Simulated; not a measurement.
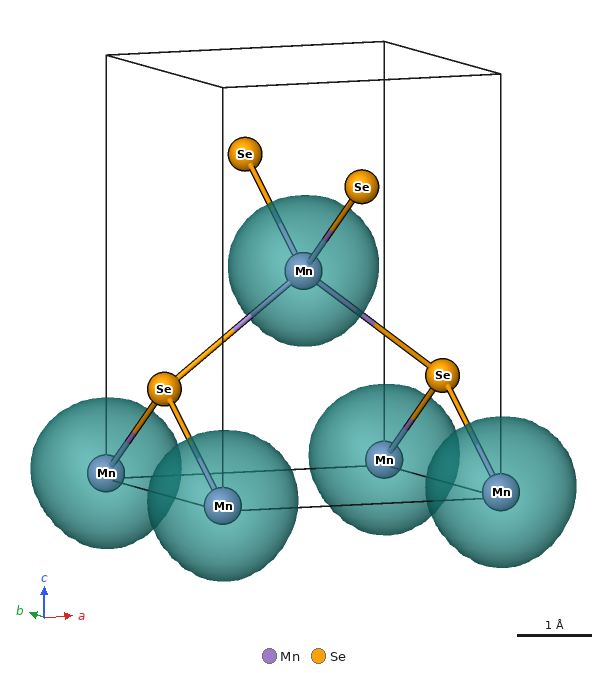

MnSe. Isosurfaces of the spin density (up minus down) at +0.15 (teal) and −0.15 e/Å³ (pink), seen slightly off an axis. Sticks mark near contacts.

Space group Imm2; changed on purpose from its base cell (all Mn atoms moved +0.075 Å, as atom 1 along Cartesian [1 0 0]); not relaxed (largest force 0.4 eV/Å); computed pressure about 3 GPa in this cell; spin-polarised.

Level of theory: DFT r2SCAN, scalar-relativistic, plane waves, PAW.

The density is the valence pseudo-density of a PAW calculation; it isn't the true density close to the nuclei.

```yaml
crystal:
  lattice:
    - [0.00000, -2.91000, -2.91000]
    - [0.00000, 2.91000, -2.91000]
    - [5.82000, 0.00000, 0.00000]
  atoms:
    - { symbol: Mn, position: [0.50000, 0.50000, 0.51289] }
    - { symbol: Mn, position: [0.00000, 0.00000, 0.01289] }
    - { symbol: Se, position: [0.50000, 0.00000, 0.75000] }
    - { symbol: Se, position: [0.00000, 0.50000, 0.25000] }
```

### Describe the spin distribution.

The spin density sits on Mn: +4.3 μB (×2) in one cell of 4 atoms, with smaller moments on other sites: Se (up to +0.08 μB): parallel moments, as they must be, since the calculation's own cell holds one magnetic site. The cell of the calculation (2 atoms) carries 5.0 μB of net spin moment. Only one sign reaches the isovalue.

Timing: the r2SCAN single point behind this (2 atoms in its input) took 2.6 min of wall time on one thread of Arm Neoverse V1, with a peak memory of 0.83 GiB. Launch command: `dft run input.yaml --threads 1 --pin off --max-ram 2560MiB --backend cpu --events-out ev --progress --plain --runs-dir out`. The host was shared, and the program was a development build.
